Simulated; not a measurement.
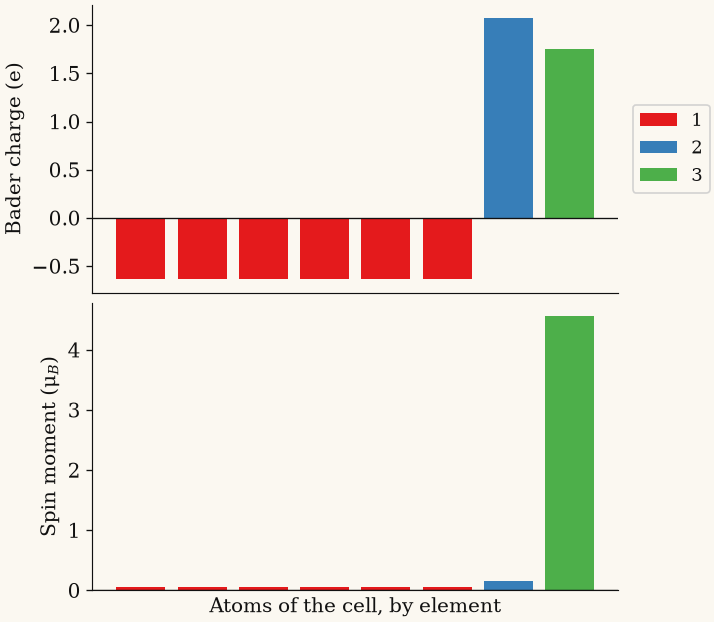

Bader charges of the atoms (positive: electrons lost), with their spin moments below.

System: MnPtF₆, space group R-3 (No. 148), 8 atoms in the cell, a database entry, rescaled; a = 5.66 Å, b = 5.66 Å, c = 5.66 Å, α = 54.27°, β = 54.27°, γ = 54.27°.

Method: DFT with r2SCAN, PAW plane waves, spin-polarised, 4×4×4 k mesh, 500 eV cutoff.

Which number is which element?

1 is F; 2 is Pt; 3 is Mn. The Bader charges are Pt +2.08 e, Mn +1.75 e and F −0.64 e.

The atoms aren't at rest in this cell (largest force 0.8 eV/Å), so the relaxed material can differ. Spin-orbit coupling is left out, which matters for Pt.

Timing: the run behind this (8 atoms in its input) needed 72 s (wall time) on one thread (processor not recorded). The program was a development build.
